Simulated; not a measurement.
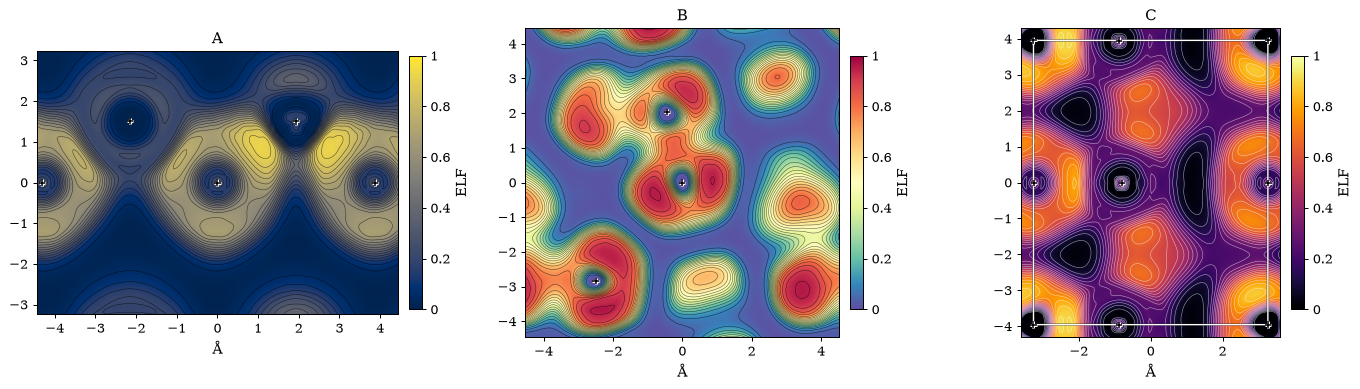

The electron localisation function of 3 systems, each on a plane through atoms (crosses mark nuclei in the plane).

These are results of DFT, r2SCAN, plane waves, PAW, not measurements.

System 1: S, the (111) plane of the conventional cell. Space group P-1; a cell that goes back to a database of computed crystals (as listed there, or changed since), not necessarily the ambient phase; started from the database structure prototype, which need not be the ambient phase; changed on purpose from its base cell (uniaxial y strain +1.1%).

```
S
1.0
     0.00000    0.00000    4.18484
    -5.36121   -3.12873   -1.39495
     5.36121   -3.12873   -1.39495
S
6
Direct
  0.91408 0.66135 0.76816
  0.14766 0.23330 0.89228
  0.25503 0.10425 0.33822
  0.08592 0.33865 0.23184
  0.85234 0.76670 0.10772
  0.74497 0.89575 0.66178
```

System 2: Al3InAs4, the (100) plane of the conventional cell. Space group Pmm2; started from the ordered alloy on zincblende lattice prototype, which need not be the ambient phase.

```cif
data_structure
_symmetry_space_group_name_H-M 'P 1'
_symmetry_Int_Tables_number 1
_cell_length_a 4.0853
_cell_length_b 8.1775
_cell_length_c 5.7787
_cell_angle_alpha 90.000
_cell_angle_beta 90.000
_cell_angle_gamma 90.000
_cell_volume 193.05
loop_
_atom_site_label
_atom_site_type_symbol
_atom_site_fract_x
_atom_site_fract_y
_atom_site_fract_z
_atom_site_occupancy
Al1 Al 0.00000 0.75745 0.99990 1
As1 As 0.50000 0.76337 0.23940 1
Al2 Al 0.50000 0.00000 0.49928 1
As2 As 0.00000 0.00000 0.74233 1
Al3 Al 0.00000 0.24255 0.99990 1
As3 As 0.50000 0.23663 0.23940 1
In1 In 0.50000 0.50000 0.49953 1
As4 As 0.00000 0.50000 0.78026 1
```

System 3: Ga4As3P, the (011) plane of the conventional cell. Space group Pm; started from the ordered alloy on wurtzite lattice prototype, which need not be the ambient phase.

Q: Match each panel to its system.

A: Panel A is system 2, Al3InAs4: the plane holds As, Al and In. Al–As (2.45 Å): the ELF peaks at about 0.95 between the atoms (a covalent bond). Panel B is system 1, S: the plane holds S. S–S (2.07 Å): the ELF peaks at about 0.85 between the atoms: a covalent bond. Panel C is system 3, Ga4As3P: the plane holds P, As and Ga. Ga–P (2.38 Å): the ELF peaks at about 0.90 in the valence shell of P, 0.7 Å from its nucleus, and is about 0.80 at the midpoint.

Wall time of the runs: r2SCAN single point (6 atoms), 14 s; r2SCAN relaxation (2 runs, 8 atoms), 79 s to 2.2 min each. They ran on 4 threads of Arm Neoverse V1. Launch command of the longest: `dft run input.yaml --threads 4 --pin off --max-ram 6451MiB --backend cpu --events-out ev --progress --plain --runs-dir out`. Each time covers all that its run computed. The hosts were shared, so the times are rough. The program was a development build.
